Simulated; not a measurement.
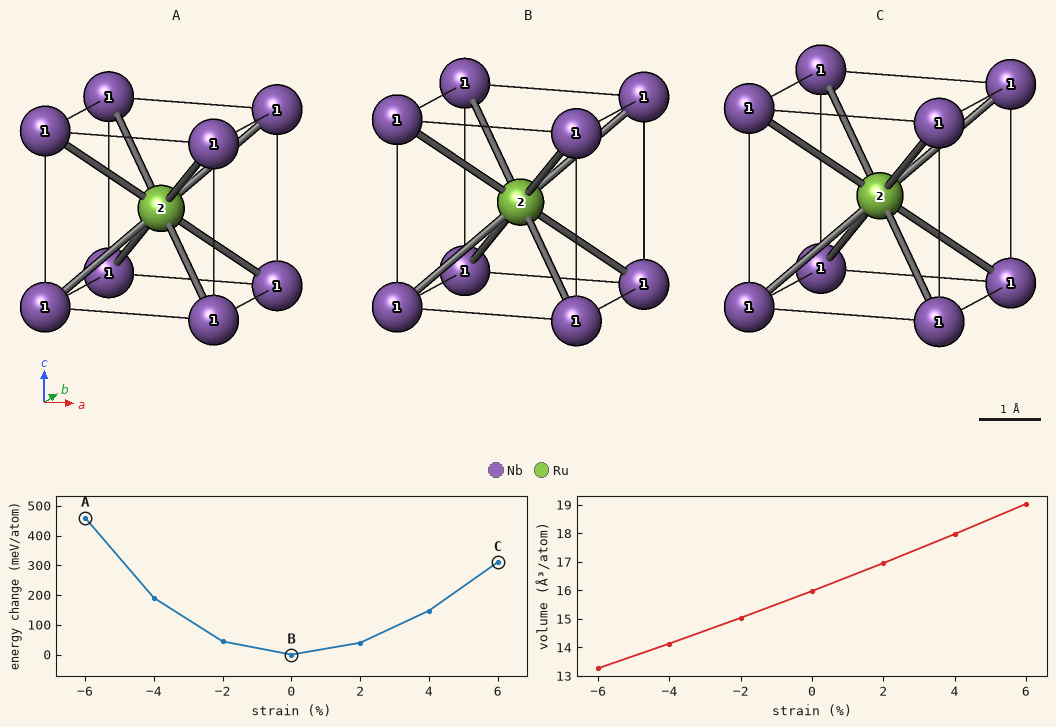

Members of a series of calculations on crystalline NbRu (set up in Pm-3m), marked on the first curve. A ball-and-stick model of the cell of the calculation, seen slightly off an axis.

All numbers below come from DFT PBE, scalar-relativistic, plane waves, PAW. (plane-wave cutoff 420 eV; k-point mesh 14 × 14 × 14; occupations gaussian; smearing width 0.1 eV; no spin polarisation)

Which kind of strain is it, and how does the structure respond?

Equal strain along all axes, cell held, atoms relaxed. A (strain −6.0 %): energy change 460 meV/atom, volume 13.27 Å³ per atom. B (strain 0.0 %): energy change 0.0 meV/atom, volume 15.98 Å³ per atom. C (strain 6.0 %): energy change 310 meV/atom, volume 19.03 Å³ per atom. The rest compares A with C. Cell: a = b = c 2.983 → 3.364 Å (+12.8 %). Volume +43.4 %. Some distances before and after: Nb–Ru 2.583 → 2.913 Å.

Cost: 7 of the runs behind this (PBE single point; inputs of 2 atoms) took 3.5 to 4.6 s of wall time each (median 4.4 s), on one thread (processor not recorded). The program was a development build.
